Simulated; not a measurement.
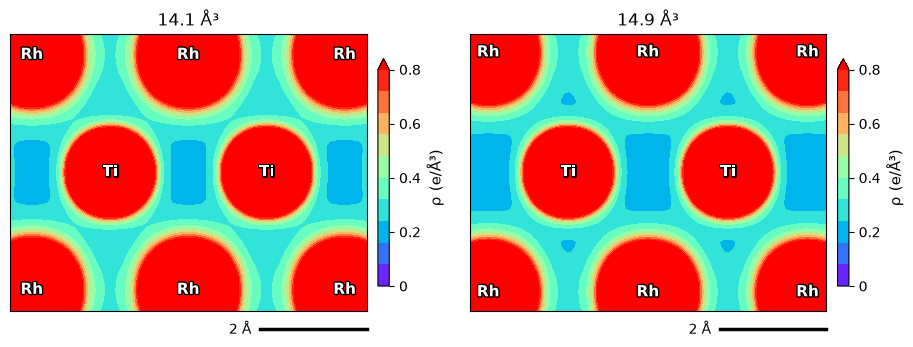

TiRh. The valence pseudo-density of cells scaled evenly to different volumes (given per atom above each panel), on the (011) plane of each (indices in the axes of the cell below), at one length scale and on one colour scale.

Method: Kohn-Sham DFT of a periodic cell, HSE06, built-in PAW.

Core electrons are frozen (PAW), and the valence fields are smoothed inside the atomic spheres.

The largest cell:

```yaml
crystal:
  lattice:
    - [2.98800, 0.00000, 0.00000]
    - [0.00000, 2.98800, 0.00000]
    - [0.00000, 0.00000, 3.35000]
  atoms:
    - { symbol: Rh, position: [0.00000, 0.00000, 0.00000] }
    - { symbol: Ti, position: [0.50000, 0.50000, 0.50000] }
```

| volume (Å³/atom) | Ti–Rh contact in the plane (Å) | ρ at its midpoint (e/Å³) | pressure (GPa) | 
| --- | --- | --- | --- |
| 14.06 | 2.641 | 0.342 | 8.8 | 
| 14.66 | 2.678 | ? | ? | 
| 14.95 | 2.696 | 0.314 | −4.9 | 

Question: Estimate the missing row, and compare with the calculation.

Answer: Over the known rows ln ρ falls by 1.55 per Å of Ti–Rh distance (the line through the two), which gives 0.323 e/Å³ at 2.678 Å; the calculation gives 0.323 e/Å³. For the pressure, a straight line in volume between the neighbouring rows gives −0.4 GPa; the calculation gives −0.8, lower because pressure rises ever faster on compression.

Cost: 3 timed runs behind this (HSE06 single point; inputs of 2 atoms) took 21 to 23 s of wall time each, on one NVIDIA H100 GPU, with 2 threads of AMD EPYC 7R13 (Zen 3). The hosts were shared, and the program was a development build.
